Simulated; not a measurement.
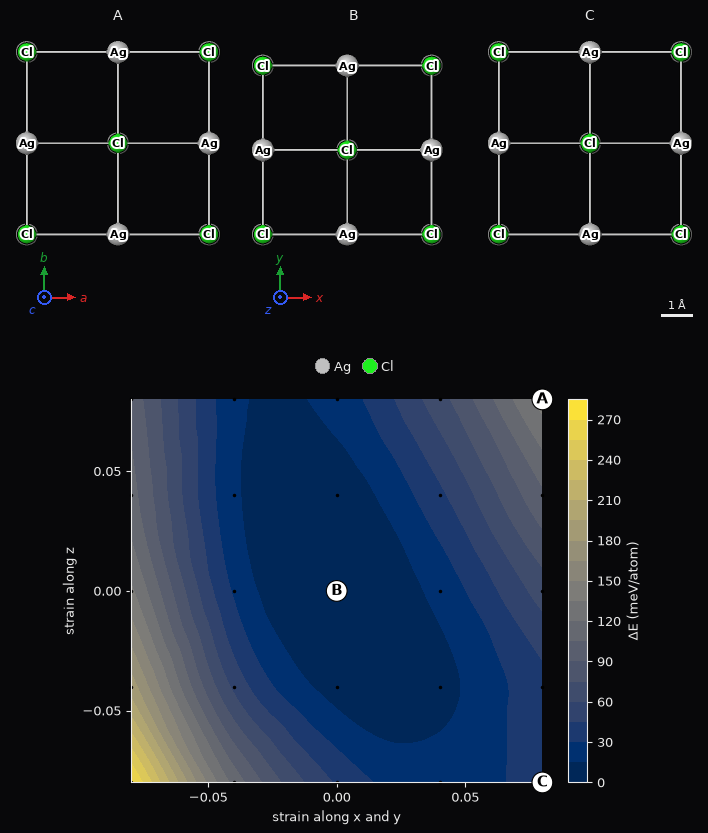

Energy scan for crystalline AgCl (Fm-3m), in which the cell is strained equally along x and y and separately along z, with the atoms kept at their fractional coordinates. x, y and z are the Cartesian axes of the input. The map is interpolated between the computed points (dots). The lettered frames are marked on it. Style: ball-and-stick. Shown: the conventional cell (4 times the calculation's cell), along the c axis. Lengths and directions refer to the drawn axes.

These are results of DFT r2SCAN, scalar-relativistic, plane waves, PAW, not measurements. Settings: plane-wave cutoff 500 eV; k-point mesh 8 × 8 × 8; occupations gaussian; smearing width 0.05 eV; no spin polarisation. Energies (free energies at the smearing named) are counted from the cell as listed in its source, which wasn't relaxed.

What does the map show?

In pairs of (strain along x and y; strain along z): the lowest computed point lies at (0.000, 0.000) (0.0 meV/atom), the highest at (−0.080, −0.080) (273.0 meV/atom). The valley is tilted: raising the in-plane strain is made harder by raising the strain along z. Over the ranges scanned the energy rises more along the first axis, the in-plane strain. The pressure runs from −6.4 GPa at (0.080, 0.080) to 24.0 GPa at (−0.080, −0.080). The frames lie at A (0.080, 0.080): 141.4 meV/atom, B (0.000, 0.000): 0.0 meV/atom, C (0.080, −0.080): 34.4 meV/atom.

Time and hardware: 25 of the runs behind this (r2SCAN single point; inputs of 2 atoms) took 3.1 to 9 s of wall time each (median 6.6 s), on one thread of Arm Neoverse V1. Launch command: `dft run input.yaml --threads 1 --pin off --max-ram 2560MiB --backend cpu --events-out ev --progress --plain --runs-dir out`. The hosts were shared with other jobs. The program was a development build.
